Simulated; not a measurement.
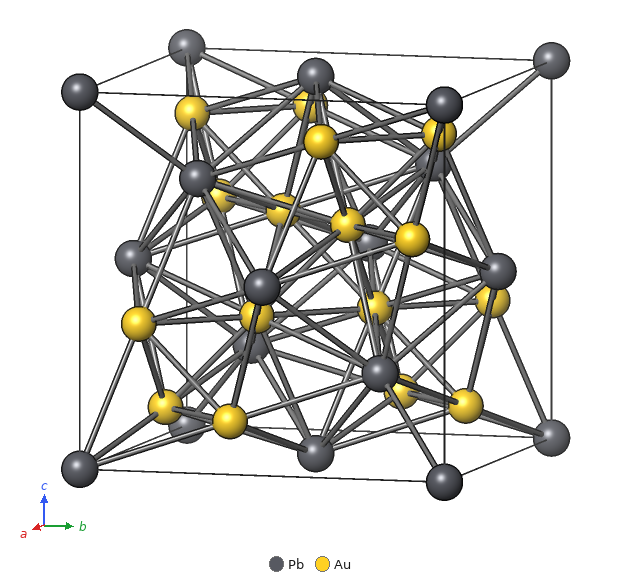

The crystal in a ball-and-stick representation, seen slightly off an axis. One conventional unit cell is outlined, and atoms on its boundary appear in each equivalent place.

Edges and angles: a = 7.969 Å, b = 7.969 Å, c = 7.969 Å, α = 90.00°, β = 90.00°, γ = 90.00°.

Connected in the drawing: Au–Au up to 3.16 Å, Au–Pb up to 3.44 Å, Pb–Pb up to 3.56 Å (cut-off distances).

The composition is PbAu2.

### Which Bravais lattice does it have?

Face-centred cubic.

### Which space group does it belong to?

Fd-3m (No. 227), with Pb on 8a and Au on 16d.

### What structure family is shown?

Cubic Laves phase (C15, MgCu₂ type).

### Give the coordination environment of Au.

Each Au has six Pb and six Au (about 3.3 Å to Pb, 2.8 Å to Au).

### How do the bonded atoms link up through the crystal?

The bonds build a three-dimensional framework.

Shown is a structure as deposited in the Crystallography Open Database, scaled to 101.6 % of the listed volume, as it stood before any relaxation. An electronic-structure calculation with the program was run on it.

The run behind this (6 atoms in its input) took 65 s on one thread (processor not recorded). The program was a development build.
